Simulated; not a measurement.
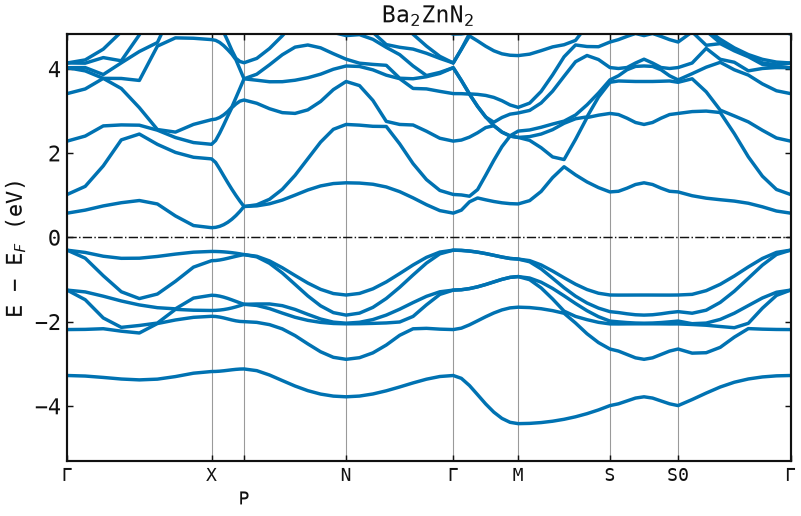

Band structure. Energies are counted from the Fermi level. The path runs straight from each named point to the next.

The input:

```
crystal:
  lattice:
    - [-2.076, 2.076, 6.5275]
    - [2.076, -2.076, 6.5275]
    - [2.076, 2.076, -6.5275]
  atoms:
    - { symbol: Ba, position: [0.3443, 0.3443, 0.0] }
    - { symbol: Ba, position: [0.6557, 0.6557, 0.0] }
    - { symbol: Zn, position: [0.0, 0.0, 0.0] }
    - { symbol: "N", position: [0.1411, 0.1411, 0.0] }
    - { symbol: "N", position: [0.8589, 0.8589, 0.0] }
kpoints:
  mp_grid: { grid: [5, 5, 7] }
  band_path:
    path:
      - [0.0, 0.0, 0.0]
      - [0.0, 0.0, 0.5]
      - [0.25, 0.25, 0.25]
      - [0.0, 0.5, 0.0]
      - [0.0, 0.0, 0.0]
      - [0.5, 0.5, -0.5]
      - [0.2752872118, 0.7247127882, -0.2752872118]
      - [-0.2752872118, 0.2752872118, 0.2752872118]
      - [0.0, 0.0, 0.0]
    npoints: 8
scf:
  occupations: { method: fermi_dirac, width: 0.02 }
hamiltonian:
  xc: pbe
  pseudopotentials: { kind: all_electron, lapw: { basis_error: 0.001 } }
output:
  forces: true
  stress: true
  eigenvalues: true
  fatbands: true
  populations: true
  dos: { projected: true, de: 0.2, e_range: [-14, 8] }
```

What does the band structure say about the gap?

A semiconductor. The gap along this path is 0.53 eV, from the valence-band top at Γ to the conduction-band bottom at X; the smallest direct gap, at X, is only slightly larger at 0.56 eV.

What are the direct gaps at M, X and Γ?

The direct gaps are 1.31 eV at M, 0.56 eV at X and 0.88 eV at Γ.

How many bands meet at the valence-band top?

Two bands meet at the valence-band top at Γ: it is doubly degenerate (spin aside).

How much do the top valence band and the lowest conduction band disperse along the path?

The top valence band spans 1.1 eV and the lowest conduction band 1.4 eV.

The run behind this (5 atoms in its input) needed 6.1 min of wall time on 2 threads (processor not recorded). The program was a development build.
